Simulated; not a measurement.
Ti$_{15}$FeHO$_{32}$ (cell with a defect)

Input

```
crystal:
  lattice:
    - [4.643274996, 4.643274996, -5.9277640715]
    - [-4.643274996, 4.643274996, 5.9277640715]
    - [4.643274996, -4.643274996, 5.9277640715]
  atoms:
    - { symbol: Fe, position: [0.503152595, 0.0202453666, 0.5074418567], spin: 4.0 }
    - { symbol: Ti, position: [0.5, 0.25, 0.75] }
    - { symbol: Ti, position: [0.5, 0.5, 0.0] }
    - { symbol: Ti, position: [0.5, 0.75, 0.25] }
    - { symbol: Ti, position: [0.0, 0.5, 0.5] }
    - { symbol: Ti, position: [0.0, 0.75, 0.75] }
    - { symbol: Ti, position: [0.0, 0.0, 0.0] }
    - { symbol: Ti, position: [0.0, 0.25, 0.25] }
    - { symbol: Ti, position: [0.5, 0.375, 0.375] }
    - { symbol: Ti, position: [0.5, 0.625, 0.625] }
    - { symbol: Ti, position: [0.5, 0.875, 0.875] }
    - { symbol: Ti, position: [0.5, 0.125, 0.125] }
    - { symbol: Ti, position: [0.0, 0.875, 0.375] }
    - { symbol: Ti, position: [0.0, 0.125, 0.625] }
    - { symbol: Ti, position: [0.0, 0.375, 0.875] }
    - { symbol: Ti, position: [0.0, 0.625, 0.125] }
    - { symbol: O, position: [0.3051282526, 0.1525641263, 0.1525641263] }
    - { symbol: O, position: [0.3051282526, 0.4025641263, 0.4025641263] }
    - { symbol: O, position: [0.3051282526, 0.6525641263, 0.6525641263] }
    - { symbol: O, position: [0.3051282526, 0.9025641263, 0.9025641263] }
    - { symbol: O, position: [0.8051282526, 0.6525641263, 0.1525641263] }
    - { symbol: O, position: [0.8051282526, 0.9025641263, 0.4025641263] }
    - { symbol: O, position: [0.8051282526, 0.1525641263, 0.6525641263] }
    - { symbol: O, position: [0.8051282526, 0.4025641263, 0.9025641263] }
    - { symbol: O, position: [0.5, 0.5275641263, 0.2224358737] }
    - { symbol: O, position: [0.5, 0.7330769515, 0.4669230485] }
    - { symbol: O, position: [0.5, 0.0275641263, 0.7224358737] }
    - { symbol: O, position: [0.5, 0.2775641263, 0.9724358737] }
    - { symbol: O, position: [0.0, 0.0275641263, 0.2224358737] }
    - { symbol: O, position: [0.0, 0.2775641263, 0.4724358737] }
    - { symbol: O, position: [0.0, 0.5275641263, 0.7224358737] }
    - { symbol: O, position: [0.0, 0.7775641263, 0.9724358737] }
    - { symbol: O, position: [0.6948717474, 0.3474358737, 0.3474358737] }
    - { symbol: O, position: [0.6948717474, 0.5974358737, 0.5974358737] }
    - { symbol: O, position: [0.6948717474, 0.8474358737, 0.8474358737] }
    - { symbol: O, position: [0.6948717474, 0.0974358737, 0.0974358737] }
    - { symbol: O, position: [0.1948717474, 0.8474358737, 0.3474358737] }
    - { symbol: O, position: [0.1948717474, 0.0974358737, 0.5974358737] }
    - { symbol: O, position: [0.1948717474, 0.3474358737, 0.8474358737] }
    - { symbol: O, position: [0.1948717474, 0.5974358737, 0.0974358737] }
    - { symbol: O, position: [0.5, 0.2224358737, 0.5275641263] }
    - { symbol: O, position: [0.5, 0.4724358737, 0.7775641263] }
    - { symbol: O, position: [0.5, 0.7224358737, 0.0275641263] }
    - { symbol: O, position: [0.5, 0.9724358737, 0.2775641263] }
    - { symbol: O, position: [0.0, 0.7224358737, 0.5275641263] }
    - { symbol: O, position: [0.0, 0.9724358737, 0.7775641263] }
    - { symbol: O, position: [0.0, 0.2224358737, 0.0275641263] }
    - { symbol: O, position: [0.0, 0.4724358737, 0.2775641263] }
    - { symbol: H, position: [0.5, -0.1379102417, 0.4829102417] }
  host:
    lattice:
      - [4.643274996, 0.0, 0.0]
      - [0.0, 4.643274996, 0.0]
      - [0.0, 0.0, 2.9638820358]
    atoms:
      - { symbol: Ti, position: [0.0, 0.0, 0.0] }
      - { symbol: Ti, position: [0.5, 0.5, 0.5] }
      - { symbol: O, position: [0.3051282526, 0.3051282526, 0.0] }
      - { symbol: O, position: [0.1948717474, 0.8051282526, 0.5] }
      - { symbol: O, position: [0.6948717474, 0.6948717474, 0.0] }
      - { symbol: O, position: [0.8051282526, 0.1948717474, 0.5] }
basis:
  ecutwfc: 420
  xc_grid: 2
kpoints:
  mp_grid: { grid: [2, 2, 2], shift: [0.5, 0.5, 0.5] }
hamiltonian:
  xc: pbe
scf:
  occupations: { method: gaussian, width: 0.01 }
output:
  forces: true
  stress: false
  eigenvalues: true
  populations: true
  charged_corrections: { defect_position: [0.5, 0.0, 0.5] }
  write_density: true
  write_potential: true
  elf: true
  volumetric_format: npy
magnetization:
  spin_polarized: true
relax:
  adjacent_minimum: "off"
  f_tol: 0.025
  max_steps: 60
```

Run with:

```sh
dft run input.yaml --threads 8 --pin off --max-ram 22528MiB --backend cpu --events-out ev --progress --plain --runs-dir out
```

The fields are those of the relaxed geometry.

Spin-polarised.

Computed with DFT PBE, scalar-relativistic, plane waves, PAW.

In a PAW calculation such maps are meaningful between the atoms, not at the nuclei.

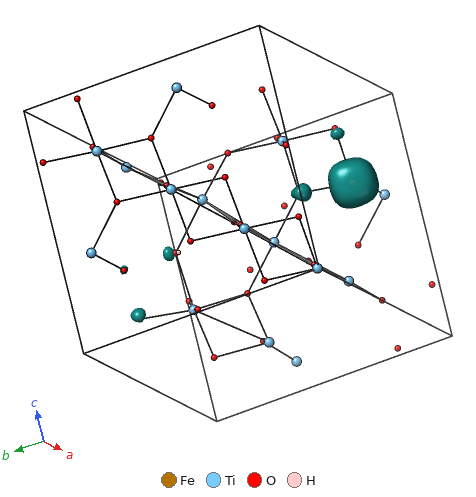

Figure 1. Isosurface of the spin density (up minus down) at +0.15 e/Å³ (teal), seen at an oblique angle. Sticks mark near contacts.

Where is the spin, and how is it ordered?

The largest spin moments sit on Fe: +3.7 μB in one cell of 49 atoms, with smaller moments on O (up to +0.14 μB): a single local moment. The cell of the calculation (49 atoms) carries 5.0 μB of net spin moment.

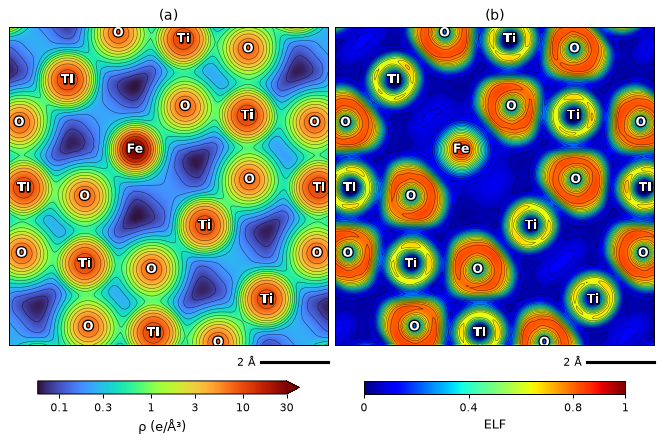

Figure 2. (a) valence electron density; (b) electron localisation function on the (011̄) plane of the calculation cell.

What do the fields say about this system?

The section cuts through Fe, Ti and O sites. Ti–O (1.85 Å): ρ is about 0.95 e/Å³ halfway; the ELF peaks at about 0.80 in the valence shell of O, 0.6 Å from its nucleus, and is about 0.25 at the midpoint: no shared electron pair shows on this line. Ti–Ti (2.90 Å): ρ at the midpoint is about 0.26 e/Å³; the ELF is about 0.10 at the midpoint (no localised pair shows between them). Ti–O (1.92 Å): the density is about 0.8 e/Å³ at the midpoint; the ELF peaks at about 0.80 in the valence shell of O, 0.6 Å from its nucleus, and is about 0.25 at the midpoint; no shared electron pair shows on this line. Ti–O (1.93 Å): ρ at the midpoint is about 0.76 e/Å³; the ELF peaks at about 0.85 in the valence shell of O, 0.6 Å from its nucleus, and is about 0.20 at the midpoint; no localised pair shows between them. Between the atoms the lowest density in this plane is 0.06 e/Å³. The features right at Fe and Ti lie inside the PAW spheres, where the map follows smoothed inner orbitals and isn't to be read closely.

Does the calculation make it a metal, or give it a gap?

It is gapped, with a Kohn–Sham gap of 1.0 eV at the computed k-points, an upper bound to the gap of this method.

Time and hardware: the PBE relaxation behind this (49 atoms in its input) took 8.2 min of wall time on 8 threads of Intel Xeon Platinum 8488C (Sapphire Rapids), with a peak memory of 4.7 GiB. The machine was shared, so the time is rough. The program was a development build.
